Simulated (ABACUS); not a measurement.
Run report: GaAs, single-point calculation (part 2 of 2)

GaAs (P1, 2 atoms in the cell); Kohn-Sham DFT of a periodic cell, PBE, PseudoDojo NC SR 0.4.1 PBE standard, no spin polarisation (ABACUS 3.10.1); cutoff 1142.88 eV, 8×8×8 k-mesh, fermi-dirac of 0.05 eV. The structure derives from an entry of the Crystallography Open Database. It belongs to a series of runs on one base structure; here: atoms moved at random by about 0.05 A.

Geometry of the input (Å; fractional positions):
```
0.0000  2.8268  2.8268
2.8268  0.0000  2.8268
2.8268  2.8268  0.0000
As 0.7579  0.7398  0.7594
Ga 0.0096  0.0093  -0.0206
```

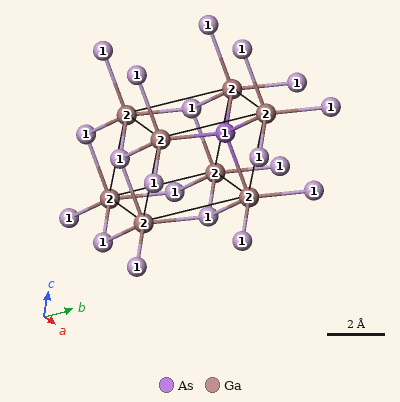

**Figure 1.** The structure (ball-and-stick view of the cell of the calculation, seen slightly off an axis; neighbours outside the cell are drawn fainter; atoms are numbered from 1 in the order of the input).

## Output, continued
```
----------------------------------------------------------

 PW ALGORITHM --------------- ION=   1  ELEC=   2--------------------------------

 Density error is 0.00446057719706
                          Error Threshold = 0.000176363842725
----------------------------------------------------------
     Energy           Rydberg                 eV
----------------------------------------------------------
 E_KohnSham     -365.1246271105      -4967.7754088279
 E_Harris       -364.9780578497      -4965.7812317299
 E_Fermi        0.6724346636         9.1489429573
----------------------------------------------------------

 PW ALGORITHM --------------- ION=   1  ELEC=   3--------------------------------

 Density error is 0.000475990183
                          Error Threshold = 1.59306328466e-05
----------------------------------------------------------
     Energy           Rydberg                 eV
----------------------------------------------------------
 E_KohnSham     -365.1253625591      -4967.7854151194
 E_Harris       -365.0172561184      -4966.3145515352
 E_Fermi        0.6738972032         9.1688418291
----------------------------------------------------------

 PW ALGORITHM --------------- ION=   1  ELEC=   4--------------------------------

 Density error is 8.93498182934e-06
                          Error Threshold = 1.69996493929e-06
----------------------------------------------------------
     Energy           Rydberg                 eV
----------------------------------------------------------
 E_KohnSham     -365.1254249927      -4967.7862645719
 E_Harris       -365.1216465916      -4967.7348567882
 E_Fermi        0.6771993435         9.2137697536
----------------------------------------------------------

 PW ALGORITHM --------------- ION=   1  ELEC=   5--------------------------------

 Density error is 1.4703836534e-06
                          Error Threshold = 3.19106493905e-08
----------------------------------------------------------
     Energy           Rydberg                 eV
----------------------------------------------------------
 E_KohnSham     -365.1254298578      -4967.7863307654
 E_Harris       -365.1139875992      -4967.6306508507
 E_Fermi        0.6773980432         9.2164732020
----------------------------------------------------------

 PW ALGORITHM --------------- ION=   1  ELEC=   6--------------------------------

 Density error is 9.60050855173e-08
                          Error Threshold = 5.2513701907e-09
----------------------------------------------------------
     Energy           Rydberg                 eV
----------------------------------------------------------
 E_KohnSham     -365.1254302989      -4967.7863367669
 E_Harris       -365.1262768986      -4967.7978553470
 E_Fermi        0.6775561021         9.2186237029
----------------------------------------------------------

 PW ALGORITHM --------------- ION=   1  ELEC=   7--------------------------------

 Density error is 8.87989100815e-09
                          Error Threshold = 3.42875305419e-10
----------------------------------------------------------
     Energy           Rydberg                 eV
----------------------------------------------------------
 E_KohnSham     -365.1254303256      -4967.7863371306
 E_KS(sigma->0) -365.1254247454      -4967.7862612078
 E_Harris       -365.1253650036      -4967.7854483792
 E_band         -21.7585604321       -296.0404021537
 E_one_elec     -192.2202851541      -2615.2911492804
 E_Hartree      114.7948413827       1561.8639438108
 E_xc           -89.4423904112       -1216.9261523325
 E_Ewald        -198.2575849826      -2697.4328274831
 E_entropy(-TS) -0.0000111604        -0.0001518455
 E_descf        0.0000000000         0.0000000000
 E_exx          0.0000000000         0.0000000000
 E_Fermi        0.6775611771         9.2186927524
----------------------------------------------------------

 charge density convergence is achieved
 final etot is -4967.7863371 eV
 EFERMI = 9.2186927524 eV
The vacuum level is 11.306892161 eV

 STATE ENERGY(eV) AND OCCUPATIONS    NSPIN == 1
 1/260 kpoint (Cartesian) = 0.0000 0.0000 0.0000 (959 pws)
       1       -26.4301     0.00390625
       2       -26.4268     0.00390625
       3       -26.4038     0.00390625
       4       -26.3984     0.00390625
       5       -26.3967     0.00390625
       6       -6.05424     0.00390625
       7       -6.04109     0.00390625
       8       -6.01727     0.00390625
       9       -5.95532     0.00390625
      10       -5.95330     0.00390625
      11       -3.92719     0.00390625
      12        8.52497     0.00390625
      13        8.72326     0.00390606
      14        9.11956     0.00343349
      15        9.31675    0.000481773
      16        12.3586    2.08277e-30
      17        12.5821    2.38519e-32
      18        12.7351    1.11749e-33

 2/260 kpoint (Cartesian) = -0.022109 0.022109 0.022109 (976 pws)
       1       -26.4299     0.00781250
       2       -26.4268     0.00781250
       3       -26.4039     0.00781250
       4       -26.3984     0.00781250
       5       -26.3965     0.00781250
       6       -6.06023     0.00781250
       7       -6.04408     0.00781250
       8       -6.01343     0.00781250
       9       -5.95576     0.00781250
      10       -5.95335     0.00781250
      11       -3.74587     0.00781250
      12        6.80896     0.00781250
      13        8.31355     0.00781250
      14        8.82351     0.00780962
      15        10.4032    4.01936e-13
      16        12.6483    1.26957e-32
      17        13.0244    6.86350e-36
      18        13.1364    7.31731e-37

 3/260 kpoint (Cartesian) = -0.044219 0.044219 0.044219 (979 pws)
       1       -26.4296     0.00781250
       2       -26.4267     0.00781250
       3       -26.4039     0.00781250
       4       -26.3983     0.00781250
       5       -26.3961     0.00781250
       6       -6.08664     0.00781250
       7       -6.03558     0.00781250
       8       -6.00744     0.00781250
       9       -5.95647     0.00781250
      10       -5.95170     0.00781250
      11       -3.23874     0.00781250
      12        4.64137     0.00781250
      13        7.87046     0.00781250
      14        8.38914     0.00781250
      15        10.2656    6.30763e-12
      16        13.1108    1.22117e-36
      17        13.7262    5.51343e-42
      18        14.7585    5.95161e-51

 4/260 kpoint (Cartesian) = -0.066328 0.066328 0.066328 (973 pws)
       1       -26.4293     0.00781250
       2       -26.4265     0.00781250
       3       -26.4040     0.00781250
       4       -26.3983     0.00781250
       5       -26.3957     0.00781250
       6       -6.11134     0.00781250
       7       -6.02668     0.00781250
       8       -6.00419     0.00781250
       9       -5.95617     0.00781250
      10       -5.94763     0.00781250
      11       -2.55843     0.00781250
      12        2.89786     0.00781250
      13        7.52313     0.00781250
      14        8.06005     0.00781250
      15        9.93691    4.51227e-09
      16        13.1372    7.19130e-37
      17        13.8828    2.40490e-43
      18        16.4431    1.38730e-65

 5/260 kpoint (Cartesian) = -0.088438 0.088438 0.088438 (988 pws)
       1       -26.4292     0.00390625
       2       -26.4265     0.00390625
       3       -26.4040     0.00390625
       4       -26.3983     0.00390625
       5       -26.3955     0.00390625
       6       -6.12099     0.00390625
       7       -6.02336     0.00390625
       8       -6.00351     0.00390625
       9       -5.95562     0.00390625
      10       -5.94529     0.00390625
      11       -2.17038     0.00390625
      12        2.14641     0.00390625
      13        7.39724     0.00390625
      14        7.94280     0.00390625
      15        9.81210    2.73844e-08
      16        13.0728    1.30364e-36
      17        13.8417    2.73544e-43
      18        16.5617    6.47346e-67

 6/260 kpoint (Cartesian) = 0.022109 -0.022109 0.022109 (987 pws)
       1       -26.4301     0.00781250
       2       -26.4266     0.00781250
       3       -26.4037     0.00781250
       4       -26.3984     0.00781250
       5       -26.3967     0.00781250
       6       -6.06775     0.00781250
       7       -6.03586     0.00781250
       8       -6.01185     0.00781250
       9       -5.95580     0.00781250
      10       -5.95421     0.00781250
      11       -3.74326     0.00781250
      12        6.65934     0.00781250
      13        8.45873     0.00781250
      14        8.83621     0.00780878
      15        10.4490    1.60759e-13
      16        12.6856    6.02343e-33
      17        12.9913    1.33094e-35
      18        13.0981    1.57170e-36

[... levels at 254 further k points ...]

------------------------------------------------------------------------------------------
 TOTAL-FORCE (eV/Angstrom)
------------------------------------------------------------------------------------------
                       As1        -0.1538931091        -0.7136850568         0.5142299109
                       Ga1         0.1538931091         0.7136850568        -0.5142299109
------------------------------------------------------------------------------------------

----------------------------------------------------------------
 TOTAL-STRESS (KBAR)
----------------------------------------------------------------
        37.6717182571       -15.4279622197        21.3997663823
       -15.4279622197        35.4961109818         4.8021995939
        21.3997663823         4.8021995939        36.5694976546
----------------------------------------------------------------
 TOTAL-PRESSURE: 36.579109 KBAR

 --------------------------------------------
 !FINAL_ETOT_IS -4967.7863371305602413 eV
 --------------------------------------------
```

## Standard output
```
ABACUS v3.10.1

,Local thread limit: 48
               Atomic-orbital Based Ab-initio Computation at UStc

%%%%%%%%%%%%%%%%%%%%%%%%%%%%%%%%%%%%%%%%%%%%%%%%%%%%%%%%%%%%%%%%%%%%%%%%%%%%%%%%%%%%%%%%%%%%%%%%%%%%%%%%%
 Warning: the number of valence electrons in pseudopotential > 5 for As: [Ar] 3d10 4s2 4p3
 Warning: the number of valence electrons in pseudopotential > 3 for Ga: [Ar] 3d10 4s2 4p1
 Pseudopotentials with additional electrons can yield (more) accurate outcomes, but may be less efficient.
 If you're confident that your chosen pseudopotential is appropriate, you can safely ignore this warning.
%%%%%%%%%%%%%%%%%%%%%%%%%%%%%%%%%%%%%%%%%%%%%%%%%%%%%%%%%%%%%%%%%%%%%%%%%%%%%%%%%%%%%%%%%%%%%%%%%%%%%%%%%

 UNIFORM GRID DIM        : 45 * 45 * 45
 UNIFORM GRID DIM(BIG)   : 45 * 45 * 45
 ---------------------------------------------------------
 Self-consistent calculations for electrons
 ---------------------------------------------------------
 SPIN    KPOINTS         PROCESSORS  THREADS
 1       260             4           4
 ---------------------------------------------------------
 Use plane wave basis
 ---------------------------------------------------------
 ELEMENT NATOM       XC
 As      1
 Ga      1
 ---------------------------------------------------------
 Initial plane wave basis and FFT box
 ---------------------------------------------------------
 -------------------------------------------
 SELF-CONSISTENT :
 -------------------------------------------
 START CHARGE      : atomic
 ITER       ETOT/eV          EDIFF/eV         DRHO
 DA1     -4.96767570e+03   0.00000000e+00   4.9382e-02
 DA2     -4.96777541e+03  -9.97112207e-02   4.4606e-03
 DA3     -4.96778542e+03  -1.00062915e-02   4.7599e-04
 DA4     -4.96778626e+03  -8.49452459e-04   8.9350e-06
 DA5     -4.96778633e+03  -6.61935428e-05   1.4704e-06
 DA6     -4.96778634e+03  -6.00151804e-06   9.6005e-08
 DA7     -4.96778634e+03  -3.63643082e-07   8.8799e-09
----------------------------------------------------------------
 TOTAL-STRESS (KBAR)
----------------------------------------------------------------
        37.6717182571       -15.4279622197        21.3997663823
       -15.4279622197        35.4961109818         4.8021995939
        21.3997663823         4.8021995939        36.5694976546
----------------------------------------------------------------
 TOTAL-PRESSURE: 36.579109 KBAR
```

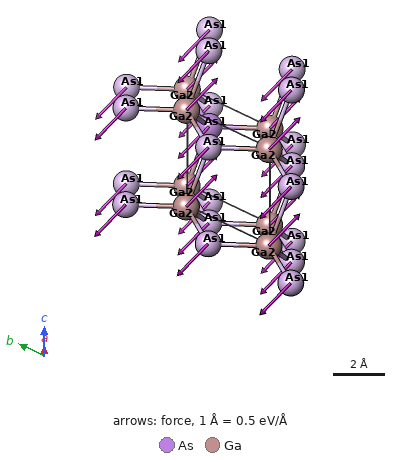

**Figure 2.** Forces on the atoms as pink arrows (ball-and-stick view of the cell of the calculation, seen at an oblique angle; neighbours outside the cell are drawn fainter; atoms are numbered from 1 in the order of the input). The largest act on As1 (0.89 eV/Å); Ga2 (0.89 eV/Å). The geometry is not a stationary point of this energy.

## Results in brief

| quantity | value |
| --- | --- |
| outcome | converged |
| space group (tolerance 0.01 Å) | P1 (1) |
| electrons treated | 28 |
| free energy | −4967.7863 eV |
| Fermi energy | 9.219 eV |
| gap on the k-point mesh | 0.20 eV |
| pressure | 3.66 GPa |
| largest force (length of the vector) | 0.893 eV/Å |
| hardware | 4 threads of Intel Xeon @ 2.50GHz (Skylake/Cascade Lake), 12 GiB of memory available, shared host |
